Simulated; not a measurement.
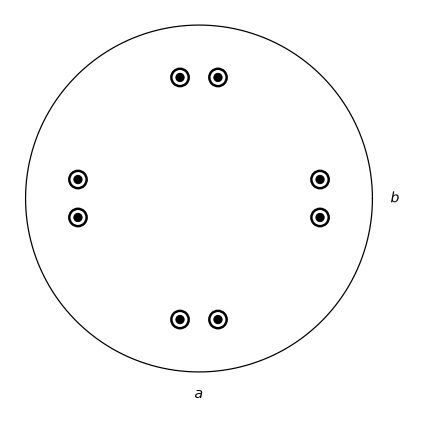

Stereographic projection: filled dots lie in the upper hemisphere, open rings in the lower. The c axis points at the viewer. The poles are all faces of one general form. Computed from the symmetry operations of a computed or model structure of composition InBi.

Question: Which point group is this?

Answer: 4/mmm (D4h), order 16, tetragonal system: one fourfold axis, four twofold axes, five mirror planes, an inversion centre.

Question: Can such a crystal be piezoelectric, pyroelectric or chiral?

Answer: It is centrosymmetric, so neither piezoelectric nor pyroelectric; it is not chiral.

Run time: the PBEsol cell relaxation behind this took 2 min (wall time) on one thread of Intel Xeon Platinum 8488C (Sapphire Rapids). Shared host; development build.
